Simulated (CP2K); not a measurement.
## InP: 6 runs along one coordinate

System: InP (P6₃mc, 4 atoms in the cell).
Method: Kohn-Sham DFT of a periodic cell, PBE, GTH-PBE with UZH-TZVP basis, no spin polarisation (CP2K 2026.2).

The 6 runs differ only in the geometry, by an even scaling of the cell at fixed fractional positions. The structure derives from a Materials Project entry.

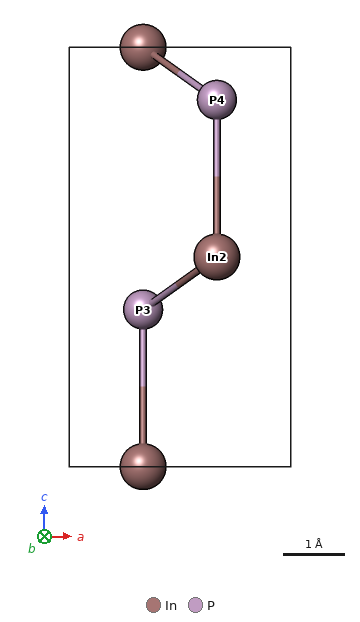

Figure 1. The structure of run 4 (ball-and-stick view of the cell of the calculation, along the b axis; atoms are numbered from 1 in the order of the input).

## Input of run 4
```
&GLOBAL
  PROJECT inp_eos
  RUN_TYPE ENERGY_FORCE
  PRINT_LEVEL LOW
&END GLOBAL
&FORCE_EVAL
  METHOD QS
  STRESS_TENSOR ANALYTICAL
  &DFT
    BASIS_SET_FILE_NAME BASIS_MOLOPT_UZH
    POTENTIAL_FILE_NAME POTENTIAL_UZH
    WFN_RESTART_FILE_NAME previous-RESTART.kp
    &MGRID
      CUTOFF 450
      REL_CUTOFF 60
      NGRIDS 4
    &END MGRID
    &QS
      METHOD GPW
      EPS_DEFAULT 1.0E-10
    &END QS
    &KPOINTS
      SCHEME MONKHORST-PACK 7 7 4
      GAMMA_CENTERED T
      SYMMETRY T
      SYMMETRY_BACKEND SPGLIB
    &END KPOINTS
    &SCF
      SCF_GUESS RESTART
      EPS_SCF 1.0E-6
      MAX_SCF 100
      ADDED_MOS 14
      CHOLESKY OFF
      EPS_EIGVAL 1.0E-7
      &DIAGONALIZATION ON
        ALGORITHM STANDARD
      &END DIAGONALIZATION
      &MIXING ON
        METHOD BROYDEN_MIXING
        ALPHA 0.4
        BETA 1.5
        NBUFFER 8
      &END MIXING
      &SMEAR ON
        METHOD FERMI_DIRAC
        ELECTRONIC_TEMPERATURE [K] 580.226
      &END SMEAR
    &END SCF
    &XC
      &XC_FUNCTIONAL PBE
      &END XC_FUNCTIONAL
    &END XC
    &PRINT
      &KPOINTS ON
      &END KPOINTS
      &MULLIKEN ON
      &END MULLIKEN
      &MO ON
        ENERGIES T
        OCCUPATION_NUMBERS T
        &EACH
          QS_SCF 0
        &END EACH
        ADD_LAST NUMERIC
      &END MO
    &END PRINT
  &END DFT
  &SUBSYS
    &CELL
      A 4.1957148396 0.0000000000 0.0000000000
      B -2.0978574197 3.6335956381 0.0000000000
      C 0.0000000000 0.0000000000 6.8852893376
      PERIODIC XYZ
    &END CELL
    &COORD
      SCALED
      In  0.3333333333 0.6666666667 0.0001962500
      In  0.6666666667 0.3333333333 0.5001962500
      P   0.3333333333 0.6666666667 0.3748047500
      P   0.6666666667 0.3333333333 0.8748047500
    &END COORD
    &KIND In
      BASIS_SET TZVP-MOLOPT-PBE-GTH-q13
      POTENTIAL GTH-PBE-q13
    &END KIND
    &KIND P
      BASIS_SET TZVP-MOLOPT-PBE-GTH-q5
      POTENTIAL GTH-PBE-q5
    &END KIND
    &PRINT
      &ATOMIC_COORDINATES ON
      &END ATOMIC_COORDINATES
      &CELL ON
      &END CELL
      &SYMMETRY ON
      &END SYMMETRY
    &END PRINT
  &END SUBSYS
  &PRINT
    &FORCES ON
    &END FORCES
    &STRESS_TENSOR ON
    &END STRESS_TENSOR
  &END PRINT
&END FORCE_EVAL
```

Command:
```bash
OMP_NUM_THREADS=1 cp2k.psmp -i inp_eos.inp -o inp_eos.out
```

Run 3 differs from it as follows:
```diff
-      A 4.1957148396 0.0000000000 0.0000000000
-      B -2.0978574197 3.6335956381 0.0000000000
-      C 0.0000000000 0.0000000000 6.8852893376
+      A 4.1401359134 0.0000000000 0.0000000000
+      B -2.0700679567 3.5854628761 0.0000000000
+      C 0.0000000000 0.0000000000 6.7940827132
```

## Results, with one run withheld

| run | volume per atom (Å³) | free energy per atom, from the lowest run given (meV) | pressure (GPa) | gap on the mesh (eV) |
| --- | --- | --- | --- | --- |
| 1 | 24.184 | 50.55 | 7.20 | 0.97 |
| 2 | 24.699 | 30.41 | 5.37 | 0.85 |
| 3 | 25.213 | ? | ? | ? |
| 4 | 26.242 | 1.11 | 0.95 | 0.51 |
| 5 | 26.757 | 0.00 | −0.23 | 0.40 |
| 6 | 27.272 | 2.43 | −1.29 | 0.30 |

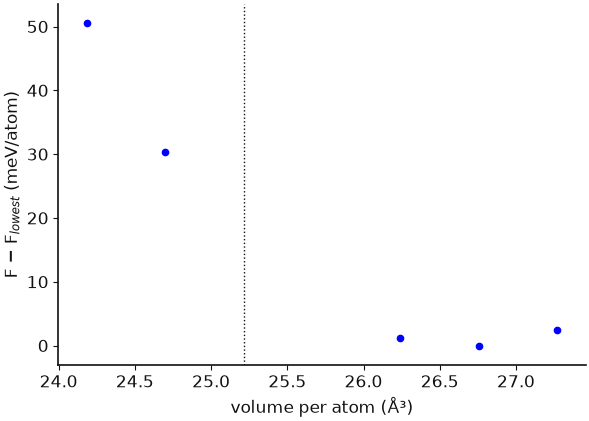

Figure 2. Free energy per atom of the runs given; the dotted line marks run 3.

Estimate the energy of run 3 from the others.

A cubic polynomial in V^(−2/3) (the Birch–Murnaghan form), fitted to the 5 runs given, misses them by at most 0.02 meV per atom. With x = V^(−2/3) − 0.11458 Å⁻², it reads F = 5.4955 + 4463.6 x + 8.9846e+05 x² + 2.5365e+06 x³ (meV per atom). At run 3 it gives 15.85 meV per atom, and the run itself gives 15.82. The slope of the fit gives a pressure −dF/dV of 3.73 GPa there, and the run prints 3.73 GPa. The fit has its minimum at 26.654 Å³ per atom, where V d²F/dV² gives 59 GPa. Cell shape and fractional positions are held, so this is the stiffness under even scaling; the relaxed bulk modulus wasn't computed. The gap on the mesh goes, without turning, from 0.97 eV in run 1 to 0.30 eV in run 6; run 3 has 0.73 eV. These are gaps of this functional on this mesh, which can miss the band edges; they aren't the measured gap.

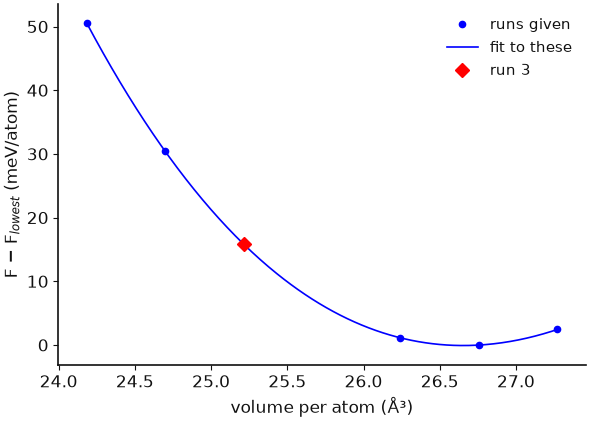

Figure 3. The fit and the withheld run.

## Some lines of the output (run 3)
```
[...]
                        Smear method:                                FERMI_DIRAC
  Step     Update method      Time    Convergence         Total energy    Change
  Fermi energy:                                                 0.19183503949650
  Total energy:                                              -125.85271980663632
  Total energy (extrapolated to T->0):                       -125.85271964844824
 MO| E(Fermi):            0.191835 a.u.          5.220097 eV
 MO| Band gap:            0.147473 a.u.          4.012939 eV
 MO| Band gap:            0.166191 a.u.          4.522276 eV
 MO| Band gap:            0.142321 a.u.          3.872748 eV
 MO| Band gap:            0.176389 a.u.          4.799791 eV
 MO| Band gap:            0.181493 a.u.          4.938665 eV
 MO| Band gap:            0.151319 a.u.          4.117604 eV
 MO| Band gap:            0.131946 a.u.          3.590437 eV
 MO| Band gap:            0.159125 a.u.          4.330023 eV
```

Run times: 6 timed runs behind this (PBE single point; inputs of 4 atoms) needed 51 to 68 s of wall time each (median 62 s), on one thread of Arm Neoverse V1. The hosts were shared with other jobs.
